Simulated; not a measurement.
System: YSi2Ni2.

Space group I4/mmm; spin-polarised.

```
CELL_PARAMETERS angstrom
3.95900 0.00000 0.00000
0.00000 3.95900 0.00000
0.00000 0.00000 9.55000
ATOMIC_POSITIONS crystal
Y 0.00000 0.00000 0.00000
Y 0.50000 0.50000 0.50000
Si 0.00000 0.00000 0.37000
Si 0.50000 0.50000 0.87000
Si 0.50000 0.50000 0.13000
Si 0.00000 0.00000 0.63000
Ni 0.00000 0.50000 0.25000
Ni 0.50000 0.00000 0.75000
Ni 0.50000 0.00000 0.25000
Ni 0.00000 0.50000 0.75000
```

Method: DFT r2SCAN, scalar-relativistic, plane waves, PAW.

### Which states lie at the band edges, or at the Fermi level if it is a metal?

The calculation finds no gap at the Fermi level. The states at the Fermi level: Ni 3d (50 %), Y 4d (25 %) and Si 3p (25 %) by Löwdin projection on a minimal orbital set; in space Ni about 60 %, Si about 25 % and Y about 15 %.

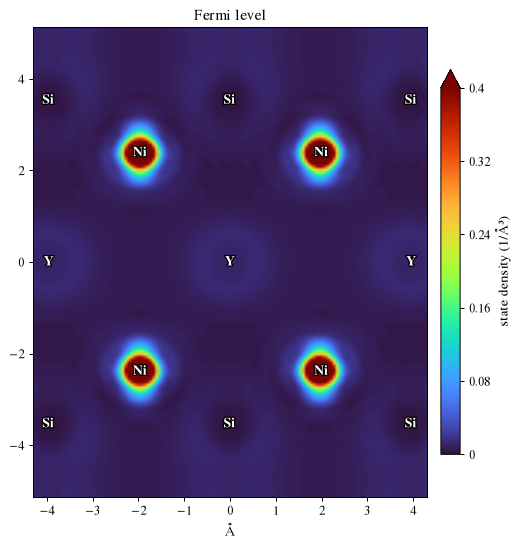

Computed densities of these states (window −0.25 to +0.25 eV about the Fermi level) on the (010) plane of the conventional cell.

Core electrons are frozen (PAW), so the fields are smoothed inside the atomic spheres.

Timing: of two timed runs behind this (inputs of 5 atoms), the shorter took 3.9 min of wall time and the longer 4.1 min, on 2 threads of Intel Xeon at 2.5 GHz (Skylake/Cascade Lake). The hosts were shared, and the program was a development build.
